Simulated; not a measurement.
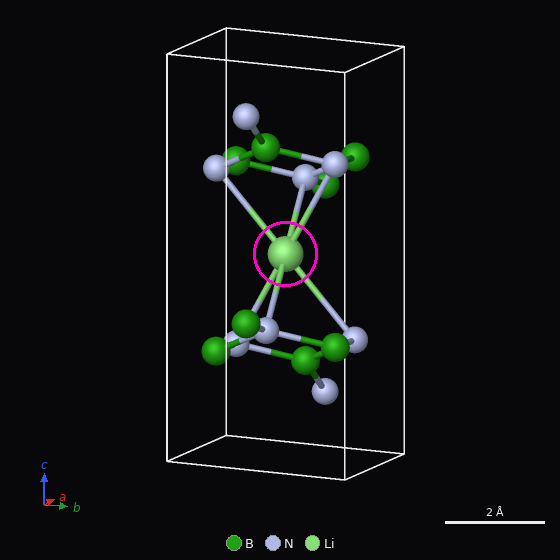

Ball-and-stick drawing of the structure, looking from a general direction. The frame is the supercell; atoms at its boundary are shown with their periodic copies. The host is BN, in a cell of 16 sites, and the cell carries a charge of +1. A ring marks the defect's site.

**Which defect is modelled here, and what are its neighbours?**

An interstitial lithium atom. It is bonded to six N at about 2.2 Å.

The atoms were relaxed in the host's cell with DFT PBE, scalar-relativistic, plane waves, PAW.

Time and hardware: the PBE relaxation behind this needed 2.7 s of wall time on 4 threads of AMD EPYC 7B13 (Zen 3). Shared machine; development build.
